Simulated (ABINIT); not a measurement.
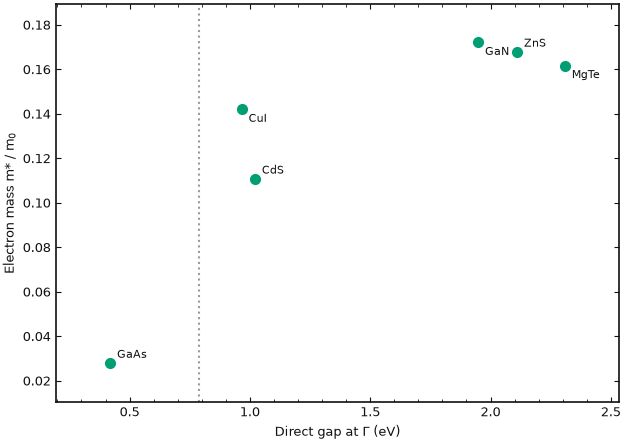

Electron mass at the conduction-band bottom at Γ (harmonic mean of the principal masses, from density-functional perturbation theory in ABINIT) against the direct gap on the same cell, functional and potentials, for wurtzite compounds. No spin polarisation, no spin-orbit coupling; potentials: PseudoDojo NC SR LDA v0.4.1 standard and PseudoDojo NC SR PBEsol v0.4.1 standard.

| compound | functional | a (Å) | gap at Γ (eV) | m*/m0 |
| --- | --- | --- | --- | --- |
| GaAs | PBEsol | 3.991 | 0.419 | 0.0278 |
| CuI | PBEsol | 4.310 | 0.966 | 0.142 |
| CdS | LDA | 4.077 | 1.021 | 0.111 |
| GaN | PBEsol | 3.180 | 1.948 | 0.172 |
| ZnS | PBEsol | 3.811 | 2.110 | 0.168 |
| MgTe | LDA | 4.520 | 2.309 | 0.162 |

Q: ZnO (LDA, a = 3.249 Å) has a gap of 0.790 eV (dotted line). Estimate its electron mass.

A: The two-band k·p rule m0/m* = 1 + Ep/Eg turns each pair into an energy Ep: GaAs 14.7, CuI 5.8, CdS 8.2, GaN 9.4, ZnS 10.5 and MgTe 12.0 eV, with a median of 9.9 eV. Ep varies from compound to compound, so the gap fixes the mass only roughly. With the median, m*/m0 = 1/(1 + 9.9/0.790) = 0.074. The run gives 0.144 (Ep = 4.7 eV), so the estimate is 49 % low.

This Ep is only what the two-band rule gives at this level of theory; tabulated Kane energies are larger. An understated gap makes such a mass too light. Spin-orbit coupling is left out, which matters for I, Te and As. The usual form of GaAs is zincblende. ZnO: the cell was built from a pattern and not relaxed, so its bond lengths can be off. The usual form of CuI is zincblende. The usual form of ZnS is zincblende, though both occur.

Cost: 14 timed runs behind this (inputs of 4 atoms) took 36 s to 13 min of wall time each (median 3.4 min), on 1 to 4 threads or MPI ranks of various AMD EPYC, Arm Neoverse and Intel Xeon processors. Of these: LDA single point (3 runs), 53 s to 3.1 min each on one thread; PBEsol single point (4 runs), 36 s to 5.9 min each on 1 to 4 threads or MPI ranks. Launch command of the longest: `abinit run.abi > log 2>&1`. This isn't a like-for-like benchmark. The hosts were shared, so the times are rough.
